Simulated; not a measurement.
Consider BAs.

```xyz
6
Lattice="0.0000 -2.3839 2.3839 2.3839 -2.3839 0.0000 4.9664 3.9732 5.3638" Properties=species:S:1:pos:R:3 pbc="T T T"
B     6.1585   -0.9931    6.1586
B     3.7747   -0.9931    3.7747
B     1.3907   -0.9931    1.3908
As    4.9666    2.5827    4.9666
As    4.9666   -2.1851    4.9666
As    2.5827   -2.1850    2.5827
```

Space group P1; not relaxed (largest force 1.7 eV/Å).

All numbers below come from DFT PBEsol, scalar-relativistic, plane waves, PAW.

**What will maps of the valence pseudo-density and electron localisation function show?**

B–As (2.06 Å): ρ is about 0.78 e/Å³ halfway; the ELF peaks at about 0.90 between the atoms.

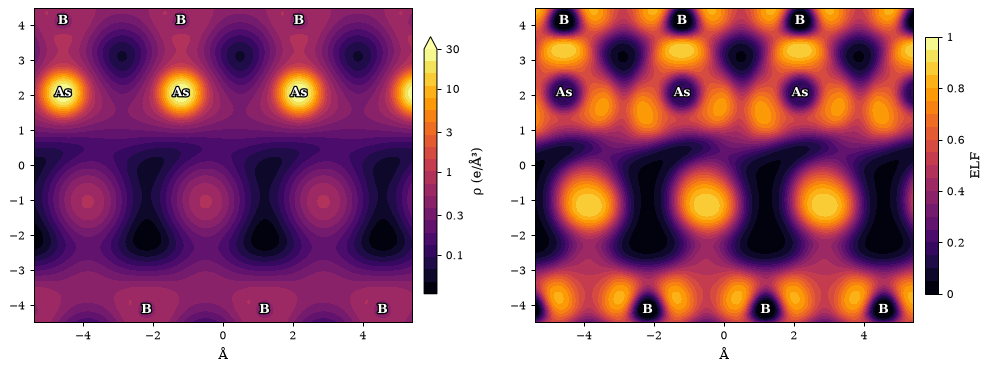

Computed valence pseudo-density and electron localisation function on the (010) plane of the conventional cell, in this order. Atoms just off the plane (B, 0.9 Å away) can leave unmarked features too.

Timing: the PBEsol single point behind this (6 atoms in its input) took 35 s of wall time on 2 threads of Arm Neoverse V2, with a peak memory of 0.67 GiB. The host was shared, so the time is rough. The program was a development build.
